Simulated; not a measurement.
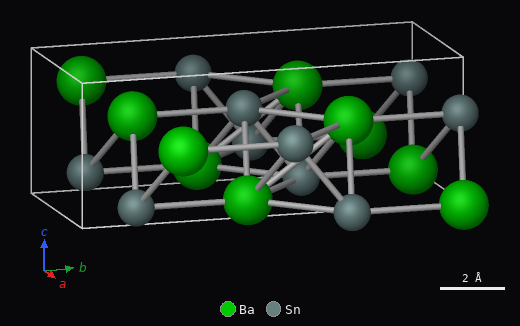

The starting point is a symmetric starting cell of BaSn. Style: ball-and-stick. Shown: the conventional cell (2 times the calculation's cell), repeated 2 × 1 × 1 with one cell outlined, slightly off an axis. Lengths and directions refer to the drawn axes.

These are results of DFT PBE, scalar-relativistic, plane waves, PAW, not measurements. (plane-wave cutoff 420 eV; k-point mesh 8 × 8 × 8; occupations gaussian; smearing width 0.05 eV; no spin polarisation)

Now this is done to it. The cell is strained by +3.2 % along c, −1.9 % along a, −3.6 % along b (volume −2.4 %) and the Ba atoms are displaced by 0.14 Å relative to the cell: Ba1 0.14 Å along −b. No relaxation follows. The starting cell wasn't computed here and needn't be at equilibrium, so the pressure needn't be due to the change alone.

Input file:
```yaml
crystal:
  lattice:
    - [2.604555, -6.017582725, 0.0]
    - [2.604555, 6.017582725, 0.0]
    - [0.0, 0.0, 4.801032]
  atoms:
    - { symbol: Ba, position: [0.879327269, 0.120672731, 0.75] }
    - { symbol: Ba, position: [0.120672731, 0.879327269, 0.25] }
    - { symbol: Sn, position: [0.5749729824, 0.4250270176, 0.75] }
    - { symbol: Sn, position: [0.4250270176, 0.5749729824, 0.25] }
basis:
  ecutwfc: 420
kpoints:
  mp_grid: { grid: [8, 8, 8] }
hamiltonian:
  xc: pbe
scf:
  occupations: { method: gaussian, width: 0.05 }
output:
  forces: true
  stress: true
  eigenvalues: true
  populations: true
```

What does the calculation give for the changed structure?

The pressure is 2.9 GPa (not all of it need come from the change, since the unchanged cell can be under pressure at this level too). The principal stresses (compression positive) are 3.7 GPa along a, 3.5 GPa along b, 1.5 GPa along c. The largest forces, 0.71 eV/Å, act on Ba1 and Ba2; on Ba1 it points along +b. The forces mostly point back along the displacements (cosine −0.92). Among the bonded contacts that change: Ba–Ba 4.034 → 3.768 Å, Ba–Sn 3.705 → 3.511 Å, Sn–Sn 2.985 → 3.003 Å, Ba–Sn 3.600 → 3.585 Å. The space group stays Cmcm (No. 63).

The changed structure in the same view:

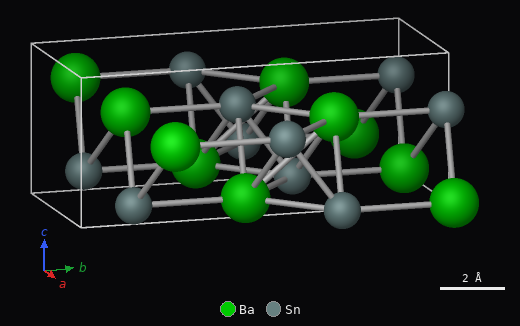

Run time: the PBE single point behind this (4 atoms in its input) needed 13 s on one thread (processor not recorded). The program was a development build.
